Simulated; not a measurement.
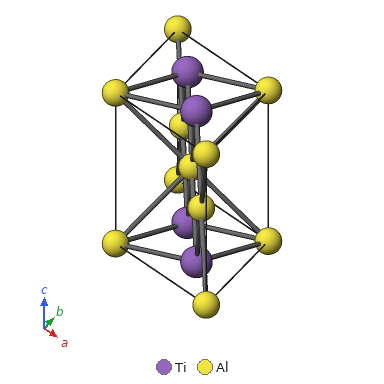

System: TiAl₂, space group Cmmm (No. 65). The picture shows the cell.

The given structure:
```yaml
crystal:
  lattice:
    - [1.95668, -6.03394, 0.00000]
    - [1.95668, 6.03394, 0.00000]
    - [0.00000, 0.00000, 3.99286]
  atoms:
    - { symbol: Ti, position: [0.65642, 0.34358, 0.00000] }
    - { symbol: Ti, position: [0.34358, 0.65642, 0.00000] }
    - { symbol: Al, position: [0.00000, 0.00000, 0.00000] }
    - { symbol: Al, position: [0.82742, 0.17258, 0.50000] }
    - { symbol: Al, position: [0.17258, 0.82742, 0.50000] }
    - { symbol: Al, position: [0.50000, 0.50000, 0.50000] }
```

Computed with an electronic-structure code: biaxial strain in the xy plane and strain along z of a crystal, fractional coordinates fixed, by plane-wave density functional theory with PAW datasets, free energies less that of the undisturbed cell, pressure positive in compression. Level: r2SCAN, no spin polarisation.

wave cutoff 500 eV; k mesh 14×14×12; occupations Gaussian; smearing width 0.15 eV; k shift (0, 0, 0) (mesh steps); start relaxed.

What does the calculation give for the map of the energy change and pressure over strain zz and strain xx = yy? The grid: strain zz −0.05, 0, 0.05 ; strain xx = yy −0.05, 0, 0.05.

At the origin the energy is lower than all eight neighbouring grid points, so a minimum lies at or close to the given structure. The energy change is least, 0 meV/atom, at strain zz of 0 and strain xx = yy of 0, and largest, 152 meV/atom, at strain zz of −0.05 and strain xx = yy of −0.05. Near the origin the softest direction lies along strain zz, turned by about 18° so that strain xx = yy takes the opposite sign; the curvature across the valley is 4.0 times that along it. The pressure is least, −12.89 GPa, at strain zz of 0.05 and strain xx = yy of 0.05, and largest, 24.56 GPa, at strain zz of −0.05 and strain xx = yy of −0.05.

Energy change (meV/atom); rows strain xx = yy, columns strain zz:
```
       -0.05   0  0.05
-0.05    152  82    72
    0     27   0    24
 0.05     53  62   113
```

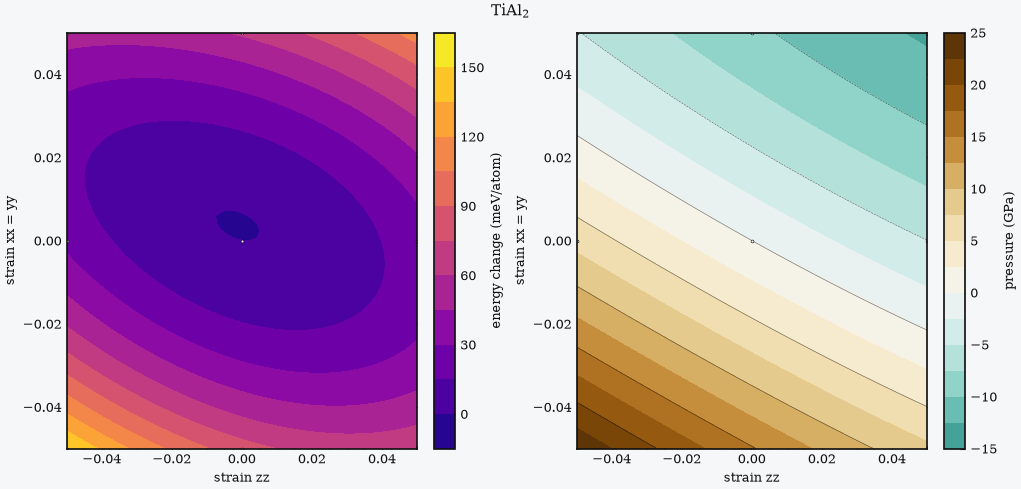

Time and hardware: 9 of the runs behind this (r2SCAN single point; inputs of 6 atoms) took 43 to 61 s of wall time each (median 54 s), on 2 threads of virtual AMD Turin (Zen 5). Launch command: `dft run input.yaml --threads 2 --pin off --max-ram 5120MiB --backend cpu --events-out ev --progress --plain --runs-dir out`. The hosts were shared, and the program was a development build.
